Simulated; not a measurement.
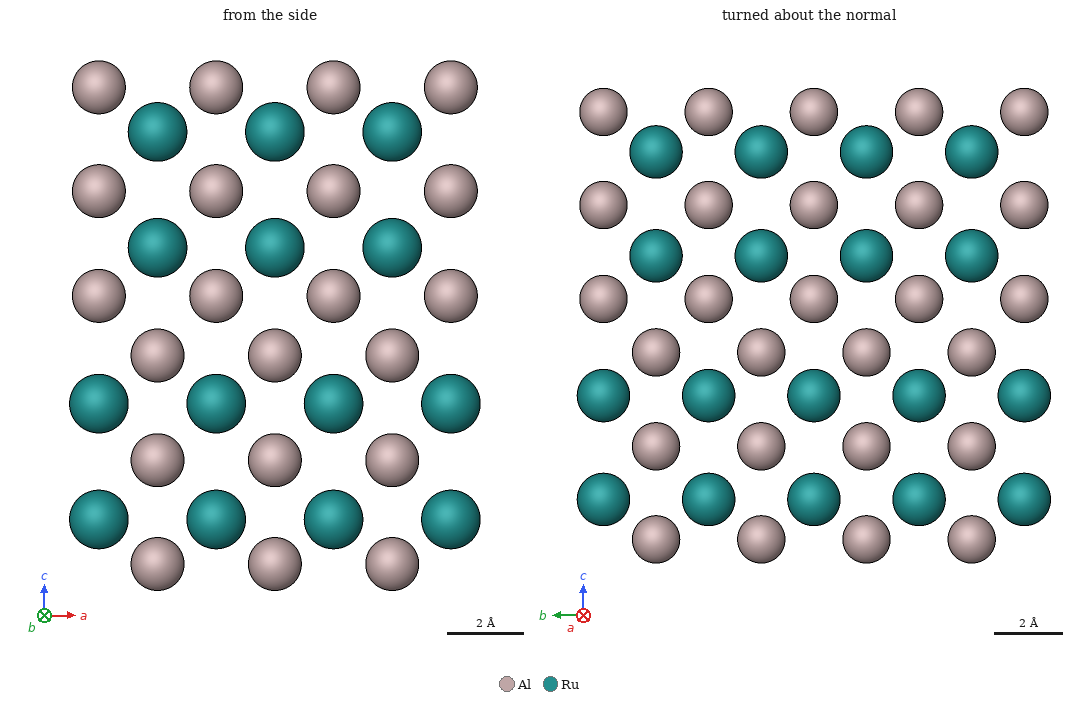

A spheres-only picture of a periodic slab, seen from the side and turned about the normal. The surface normal points up in side views; the vacuum is left out. 3×4 cells are drawn in the plane, with atoms at the edges repeated.

The cell holds 6 Al, 4 Ru. The slab was cut from bulk Al3Ru2 (I4/mmm).

How is each face terminated?

The top face ends in Al, the bottom face in Al. The two faces are alike.

Give the thickness from the bottom atom to the top atom.

About 13 Å from the lowest to the highest atom.

What is the stacking of atomic planes, top to bottom?

Ten planes: Al / Ru / Al / Ru / Al / Al / Ru / Al / Ru / Al.

Which lattice plane is parallel to the surface?

(0 0 1).

The calculation used an electronic-structure code, DFT PBE, scalar-relativistic, plane waves, PAW, with a basis cut at 420 eV, an 11×11×1 mesh of k-points, Gaussian smearing of 0.1 eV, no spin polarisation.

Estimate the work function for the two faces.

3.26 eV on both faces.

The structure comes from a structure based on an entry of the Materials Project, from which, or from its relaxed cell, a slab was cut. The atoms were relaxed in a fixed cell with DFT PBE, scalar-relativistic, plane waves, PAW.

The PBE relaxation behind this (10 atoms in its input) took 3 min on one thread of AMD EPYC 7R43 (Zen 3), with a peak memory of 0.59 GiB. The command was `dft run input.yaml --threads 1 --pin off --max-ram 2560MiB --backend cpu --events-out ev --progress --plain --runs-dir out`. The host was shared with other jobs. The program was a development build.
